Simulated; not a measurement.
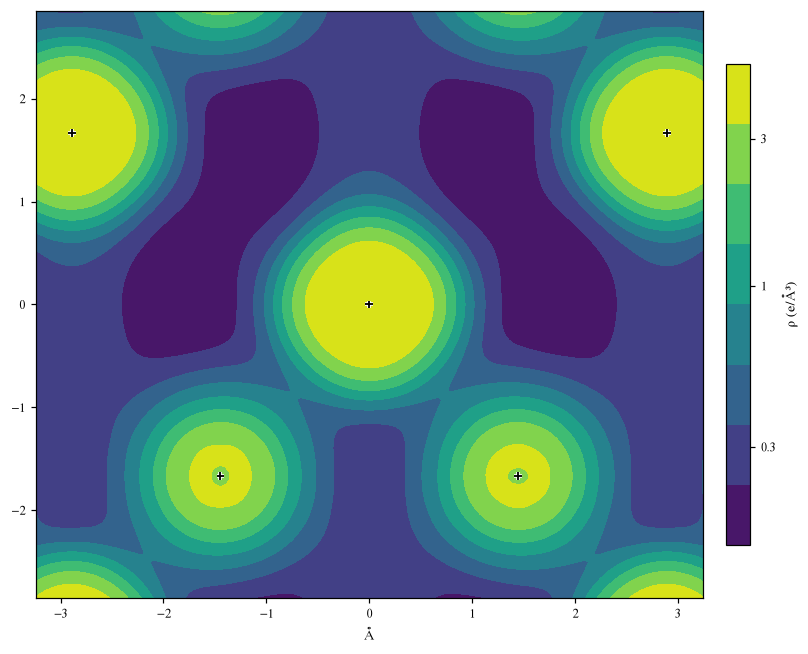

The valence electron density on a plane through atoms (crosses mark nuclei in the plane).

The calculation used DFT PBEsol, scalar-relativistic, plane waves, PAW.

Candidates:
A. NbN, a = 2.89 Å, b = 2.89 Å, c = 5.78 Å, α = 90.00°, β = 90.00°, γ = 120.00°. Space group P6₃/mmc; a point of a scan over the structure, not its minimum; PAW files of the earlier set (soft_1).
B. BN, a = 2.55 Å, b = 2.55 Å, c = 12.54 Å, α = 86.60°, β = 84.66°, γ = 60.00°. Space group P1; a point of a scan over the structure, not its minimum; a structure from a database of computed crystals, not necessarily the ambient phase; not relaxed (largest force 1.8 eV/Å); PAW files of the earlier set (soft_1).

> Which candidate gave the map?

Candidate A: NbN on the (110) plane of the conventional cell, which holds Nb and N. Nb–N (2.21 Å): ρ at the midpoint is about 0.56 e/Å³.

Timing: of two timed runs behind this (PBEsol single point; inputs of 4 to 12 atoms), the shorter needed 10 s of wall time and the longer 44 s, on 2 threads of Arm Neoverse N1. The hosts were shared, so the times are rough. The program was a development build.
